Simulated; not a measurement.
A series of calculations on ZrGeSe

### Relaxation

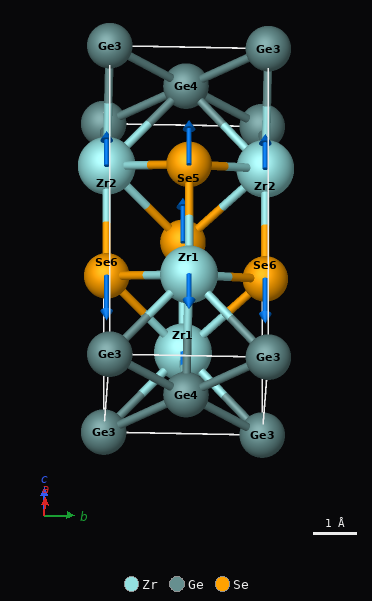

A relaxation of solid ZrGeSe (set up in P4/nmm). The starting structure is drawn; blue arrows show the displacements (the part carried along by the change of the cell is left out), 50 times their true length.

A ball-and-stick model of the cell of the calculation, seen from a free direction.

These are results of DFT r2SCAN, scalar-relativistic, plane waves, PAW, not measurements.

Input file:
```yaml
crystal:
  lattice:
    - [3.706, 0.0, 0.0]
    - [0.0, 3.706, 0.0]
    - [0.0, 0.0, 8.271]
  atoms:
    - { symbol: Zr, position: [0.0, 0.5, 0.263] }
    - { symbol: Zr, position: [0.5, 0.0, 0.737] }
    - { symbol: Ge, position: [0.0, 0.0, 0.0] }
    - { symbol: Ge, position: [0.5, 0.5, 0.0] }
    - { symbol: Se, position: [0.0, 0.5, 0.62] }
    - { symbol: Se, position: [0.5, 0.0, 0.38] }
basis:
  ecutwfc: 500
kpoints:
  mp_grid: { grid: [10, 10, 4] }
hamiltonian:
  xc: r2scan
scf:
  occupations: { method: gaussian, width: 0.1 }
output:
  forces: true
  stress: true
  eigenvalues: true
  write_density: true
  write_potential: true
  elf: true
  volumetric_format: npy
relax:
  adjacent_minimum: "off"
  f_tol: 0.005
  max_steps: 80
  cell: { stress_tol: 0.05 }
```

Command:
```bash
dft run input.yaml --threads 1 --pin off --max-ram 2560MiB --backend cpu --events-out ev --progress --plain --runs-dir out
```

Q: Describe the change and its energy.

A: The energy falls by 17.9 meV per cell of the calculation in 3 accepted moves (5 points after the start). Largest force component: 0.12 eV/Å at the start, 0.0023 eV/Å at the end. The pressure goes from 2.02 to −0.02 GPa. The line search rejected the trial step at point 1 of the run, counted from 0. The SCF was repeated once at an unchanged geometry on a basis and grid sized afresh for the cell, which shifted the energy by 0.8 meV per cell of the calculation at most. The largest moves relative to the cell, 0.024 Å, are those of Se5 and Se6. Se6 goes along −c. By element the largest moves are Se 0.024 Å, Zr 0.019 Å. Ge stays in place. The volume changes by +1.9 %, with a = b 3.706 → 3.719 Å (+0.3 %), c 8.271 → 8.375 Å (+1.3 %). Near-neighbour distances that change, for instance: Zr1–Se5 2.953 → 3.032 Å, Zr1–Ge3 2.858 → 2.868 Å, Zr1–Se6 2.794 → 2.804 Å, Ge3–Ge4 2.621 → 2.629 Å. The space group stays P4/nmm (No. 129).

### Relaxation

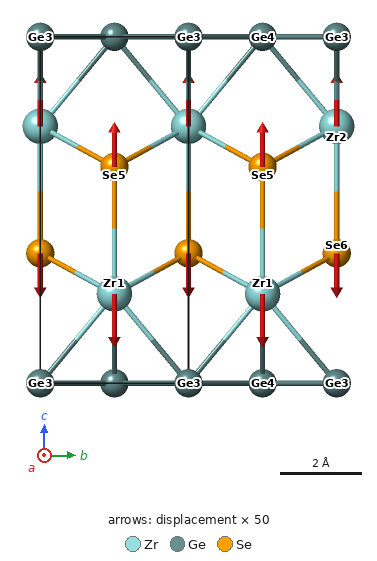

A relaxation of crystalline ZrGeSe (set up in P4/nmm). The starting structure is drawn; red arrows show the displacements, 50 times their true length.

The picture is a ball-and-stick view of the cell of the calculation, repeated 1 × 2 × 1 with one cell outlined, seen along the a axis.

Case: uniaxial strain along c of +3.0 %; a, b and atoms relaxed.

These are results of DFT r2SCAN, scalar-relativistic, plane waves, PAW, not measurements.

Input
```yaml
crystal:
  lattice:
    - [3.6906661461, 0.0, 0.0]
    - [0.0, 3.6906661461, 0.0]
    - [0.0, 0.0, 8.6262443228]
  atoms:
    - { symbol: Zr, position: [0.0, 0.5, 0.2581016914] }
    - { symbol: Zr, position: [0.5, 0.0, 0.7418983086] }
    - { symbol: Ge, position: [0.0, 0.0, 0.0] }
    - { symbol: Ge, position: [0.5, 0.5, 0.0] }
    - { symbol: Se, position: [0.0, 0.5, 0.6247456791] }
    - { symbol: Se, position: [0.5, 0.0, 0.3752543209] }
basis:
  ecutwfc: 500
kpoints:
  mp_grid: { grid: [10, 10, 4] }
hamiltonian:
  xc: r2scan
scf:
  occupations: { method: gaussian, width: 0.1 }
output:
  forces: true
  stress: true
  eigenvalues: true
relax:
  adjacent_minimum: "off"
  f_tol: 0.008
  max_steps: 40
  cell: { stress_tol: 0.015, fix: [c, angles] }
```

Run as
```bash
dft run input.yaml --threads 1 --pin off --max-ram 2560MiB --backend cpu --events-out ev --progress --plain --runs-dir out
```

Q: Describe the change and its energy.

A: After 3 accepted moves (5 points after the start) the energy has fallen by 1.3 meV per atom. Largest force component: 0.24 eV/Å at the start, 0.00069 eV/Å at the end. The pressure goes from −1.17 to −0.61 GPa. The line search rejected the trial step at point 1 of the run, counted from 0. The SCF was repeated once at an unchanged geometry on a basis and grid sized afresh for the cell, which shifted the energy by less than 0.05 meV per atom at most. The largest moves relative to the cell, 0.027 Å, are those of Zr1 and Zr2. Zr2 goes along +c. By element the largest moves are Zr 0.027 Å, Se 0.022 Å. Ge stays in place. Cell: a = b 3.691 → 3.688 Å (−0.1 %), c unchanged at 8.626 Å. Volume −0.1 %. Among the contacts that change: Zr1–Se5 3.163 → 3.212 Å, Zr1–Ge3 2.892 → 2.870 Å. The space group stays P4/nmm (No. 129).

### A change

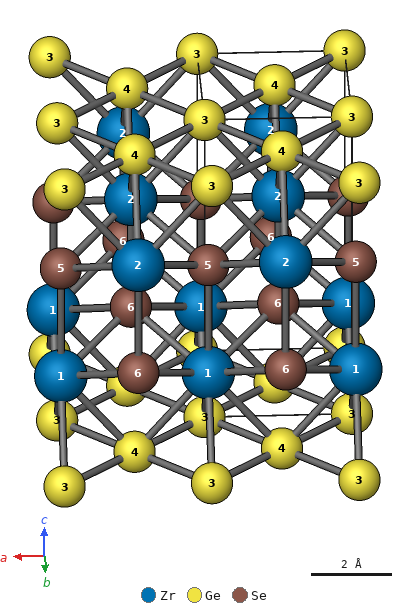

This is a crystal of ZrGeSe (set up in P4/nmm). Style: ball-and-stick. Shown: the cell of the calculation, repeated 2 × 2 × 1 with one cell outlined, from a free direction.

Level of theory: DFT r2SCAN, scalar-relativistic, plane waves, PAW. Set-up: plane-wave cutoff 500 eV; k-point mesh 10 × 10 × 4; occupations gaussian; smearing width 0.1 eV; no spin polarisation.

The variant: Uniaxial strain along c, −3.0 %, is applied. The a and b axes and the atoms are relaxed.

### What does the calculation give for the changed structure?

The energy rises by 8.1 meV per atom. The pressure goes from 0.0 to 1.6 GPa. The principal stresses (compression positive) are 4.8 GPa along c and none across it. The volume changes by −1.5 %, with a = b 3.719 → 3.747 Å (+0.8 %), c 8.375 → 8.124 Å (−3.0 %). The largest moves relative to the cell, 0.030 Å, are those of Zr1 and Zr2. Zr1 goes along +c. Largest moves by element: Zr 0.030 Å, Se 0.011 Å. Ge stays in place. Among the bonded contacts that change: Se–Zr 3.032 → 2.900 Å, Ge–Ge 2.629 → 2.650 Å, Ge–Zr 2.868 → 2.851 Å. The space group stays P4/nmm (No. 129).

Drawn alike, the variant:

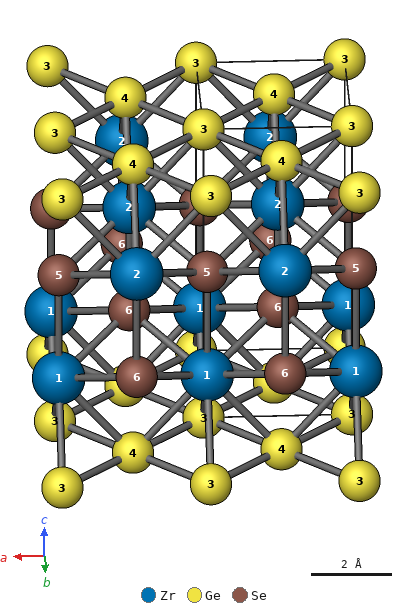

### Series

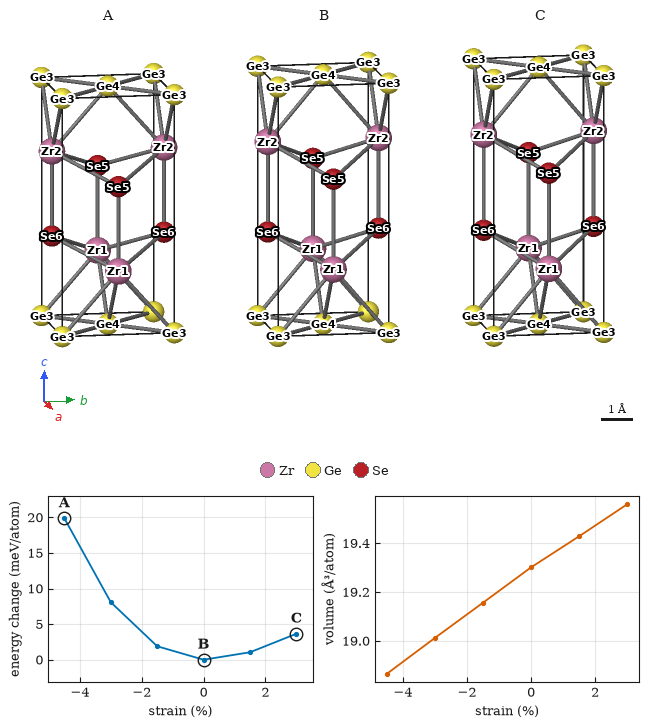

Members of a series of calculations on crystalline ZrGeSe (set up in P4/nmm), marked on the first curve. A ball-and-stick model of the cell of the calculation, seen slightly off an axis.

Computed with DFT r2SCAN, scalar-relativistic, plane waves, PAW. Set-up: plane-wave cutoff 500 eV; k-point mesh 10 × 10 × 4; occupations gaussian; smearing width 0.1 eV; no spin polarisation.

Which kind of strain is it, and how does the structure respond?

Uniaxial strain along c; a, b and atoms relaxed. A (strain −4.5 %): energy change 19.9 meV/atom, volume 18.87 Å³ per atom. B (strain 0.0 %): energy change 0.0 meV/atom, volume 19.30 Å³ per atom. C (strain 3.0 %): energy change 3.6 meV/atom, volume 19.56 Å³ per atom. The rest compares A with C. The volume changes by +3.7 %, with a = b 3.762 → 3.688 Å (−2.0 %), c 7.998 → 8.626 Å (+7.9 %). Near-neighbour distances before and after: Se–Zr 2.847 → 3.212 Å, Ge–Ge 2.660 → 2.608 Å, Ge–Zr 2.839 → 2.870 Å.

Wall time of the runs with 6 atoms in the input, where recorded: r2SCAN single point, 1.7 min; r2SCAN cell relaxation (6 runs), 3 to 11 min each. They ran on one thread of various Arm Neoverse and Intel Xeon processors. Each time covers all that its run computed. The hosts were shared, and the program was a development build.
